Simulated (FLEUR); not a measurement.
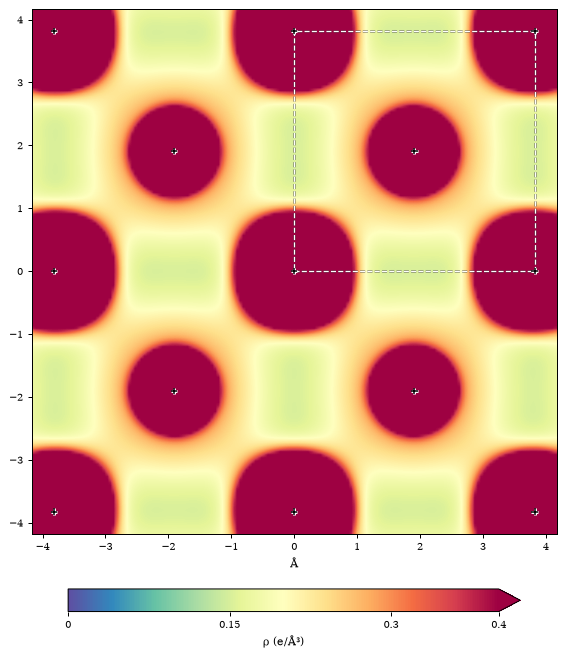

The total electron density on a plane through atoms (crosses mark nuclei in the plane).

Level of theory: Kohn-Sham DFT of a periodic cell, PBE, all-electron (FLEUR).

Candidates:
A. TiC, a = 4.33 Å, b = 4.33 Å, c = 4.33 Å, α = 90.00°, β = 90.00°, γ = 90.00°. Space group Fm-3m; a cell that goes back to a database of computed crystals (as listed there, or changed since), not necessarily the ambient phase.
B. Mo₂N, a = 4.20 Å, b = 4.20 Å, c = 8.00 Å, α = 90.00°, β = 90.00°, γ = 90.00°. Space group I4₁/amd.
C. TiAl₃, a = 3.82 Å, b = 3.82 Å, c = 8.56 Å, α = 90.00°, β = 90.00°, γ = 90.00°. Space group I4/mmm; a cell that goes back to a database of computed crystals (as listed there, or changed since), not necessarily the ambient phase.

Which candidate gave the map?

Answer. Candidate C: TiAl₃ on the (001) plane of the conventional cell, which holds Ti and Al. Ti–Al (2.70 Å): ρ is about 0.23 e/Å³ halfway.

Wall times: PBE single point (6 atoms), 2.9 min; PBE band structure (2 runs, 2 to 4 atoms), 18 s to 8.6 min each. They ran on one thread of various Arm Neoverse and Intel Xeon processors. Each time covers all that its run computed. The hosts were shared with other jobs, which can slow a run.
